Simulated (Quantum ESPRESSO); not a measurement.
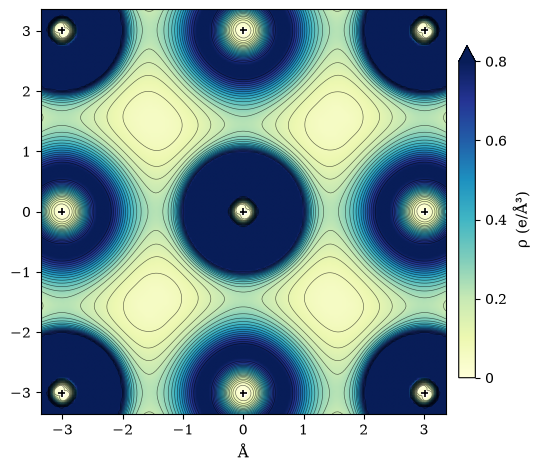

The valence charge density (pseudo) on a plane through atoms (crosses mark nuclei in the plane).

All numbers below come from Kohn-Sham DFT of a periodic cell, r2SCAN, SG15 PBE 1.2 in Quantum ESPRESSO 7.5.

Candidates:
A. TaN, a = 4.42 Å, b = 4.42 Å, c = 4.42 Å, α = 90.00°, β = 90.00°, γ = 90.00°. Space group Fm-3m; a structure from a database of computed crystals, not necessarily the ambient phase.
B. SnSe, a = 6.02 Å, b = 6.02 Å, c = 6.02 Å, α = 90.00°, β = 90.00°, γ = 90.00°. Space group Fm-3m.
C. HfS₂, a = 3.64 Å, b = 3.64 Å, c = 6.06 Å, α = 90.00°, β = 90.00°, γ = 120.00°. Space group P-3m1; a structure from a database of computed crystals, not necessarily the ambient phase.

### Which system is this?

Candidate B: SnSe on the (001) plane of the conventional cell, which holds Sn and Se. Sn–Se (3.01 Å): ρ at the midpoint is about 0.23 e/Å³.

Timing: 3 timed runs behind this (r2SCAN band structure; inputs of 2 to 3 atoms) took 4.1 to 11 min of wall time each, on one thread of Arm Neoverse V1 or Intel Xeon Platinum 8175M (Skylake/Cascade Lake). The hosts were shared, so the times are rough.
